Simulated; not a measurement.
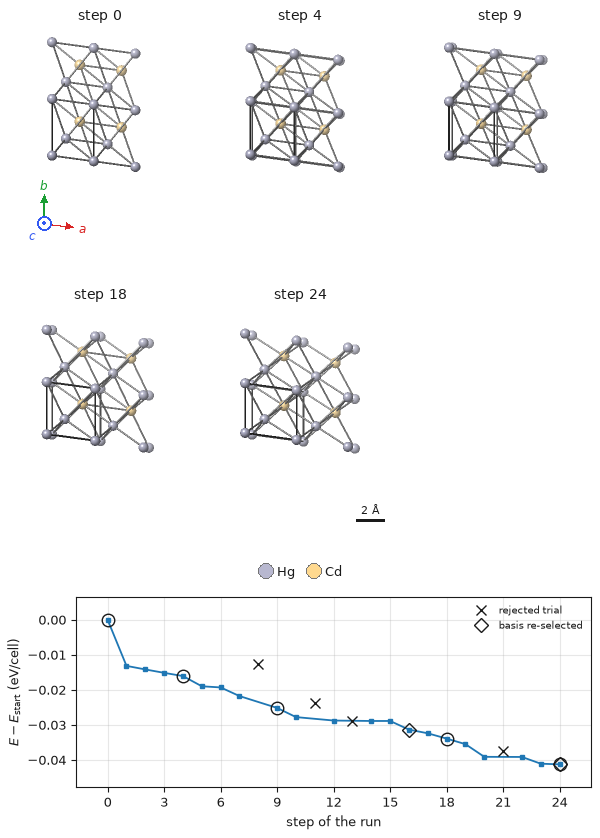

Frames of a relaxation of crystalline CdHg2 (set up in Immm), marked on the history of the run. The picture is a ball-and-stick view of the cell of the calculation, repeated 2 × 2 × 1 with one cell outlined, seen along the c axis.

Case: 1 of 3 Hg sites taken by Cd, cell and atoms relaxed.

The calculation used an electronic-structure code, DFT PBE+D3(BJ), scalar-relativistic, plane waves, PAW. (plane-wave cutoff 420 eV; k-point mesh 14 × 14 × 14; occupations gaussian; smearing width 0.1 eV; no spin polarisation; cell and atoms relaxed; force threshold 0.015 eV/Å; at most 60 steps)

Describe the path.

Answer. No atom moves by more than 0.005 Å relative to the cell. The volume changes by −2.6 %, with a 3.223 → 3.975 Å (+23.3 %), b 4.558 → 3.990 Å (−12.5 %), c 5.582 → 5.193 Å (−7.0 %), α 114.1° → 112.6°, β 106.8° → 112.5°. Among the contacts that change: Hg–Hg 3.223 → 3.975 Å, Cd–Cd 3.223 → 3.975 Å, Cd–Hg 3.223 → 2.907 Å, Hg–Hg 3.223 → 2.911 Å. The space group stays Immm (No. 71). The energy falls by 41.2 meV per cell of the calculation in 18 accepted moves (24 points after the start). The largest force component goes from 0.063 to 0.0011 eV/Å. The pressure goes from −1.24 to 0.01 GPa. The line search rejected the trial steps at points 8, 11, 13, 21 of the run, counted from 0. At 2 points the geometry stayed and the basis and grid were re-selected for the new cell (energy shift of 2.5 meV per cell of the calculation at most each time). Energy changes below include the shifts from bases selected anew. From step 0 to 4: Hg atoms move most (0.03 Å), volume −4.4 %, energy −16.0 meV per cell of the calculation. From step 4 to 9: Hg atoms move most (0.02 Å), volume +1.7 %, energy −9.1 meV per cell of the calculation. From step 9 to 18: energy −8.8 meV per cell of the calculation. From step 18 to 24: volume +0.3 %, energy −7.3 meV per cell of the calculation.

Cost: the PBE+D3(BJ) cell relaxation behind this (3 atoms in its input) took 9.8 min of wall time on one thread of Intel Xeon 6975P-C (Granite Rapids), with a peak memory of 0.97 GiB. Launch command: `dft run input.yaml --threads 1 --pin off --max-ram 2560MiB --backend cpu --events-out ev --progress --plain --runs-dir out`. The host was shared with other jobs. The program was a development build.
